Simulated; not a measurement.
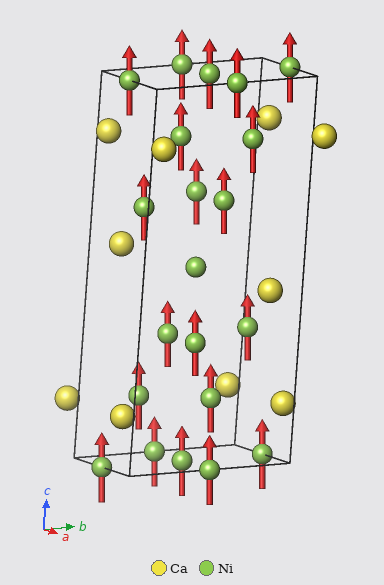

An orthographic spheres-only view of the structure, slightly off an axis. The edges of the cell (the run's own, in a reduced setting) are marked. Arrows are the site magnetic moments above 0.25 μB; longer means larger, and red and blue are up and down (without spin-orbit coupling the axis itself is arbitrary).

This is the state reached for Ca2Ni7. Electronic-structure method: DFT PBE, scalar-relativistic, plane waves, PAW. Parameters: an energy cutoff of 420 eV, k-points about 0.12 Å⁻¹ apart, Gaussian smearing of 0.1 eV, collinear spins.

> Read the magnetic state from the picture.

Ferromagnetic (within this cell). Site moments: 13 Ni +0.3 to +0.5 μB. The net spin moment of the whole cell is 4.7 μB, including what lies between the atoms and on sites without an arrow.

The structure was taken from a structure listed in the Materials Project. Atoms and cell were optimised with DFT PBE, scalar-relativistic, plane waves, PAW.

Cost: the PBE cell relaxation behind this (18 atoms in its input) took 27 min on 8 threads of Arm Neoverse V2, with a peak memory of 11 GiB. Launch command: `dft run input.yaml --threads 8 --pin off --max-ram 20480MiB --backend cpu --events-out ev --progress --plain --runs-dir out`. The host was shared, and the program was a development build.
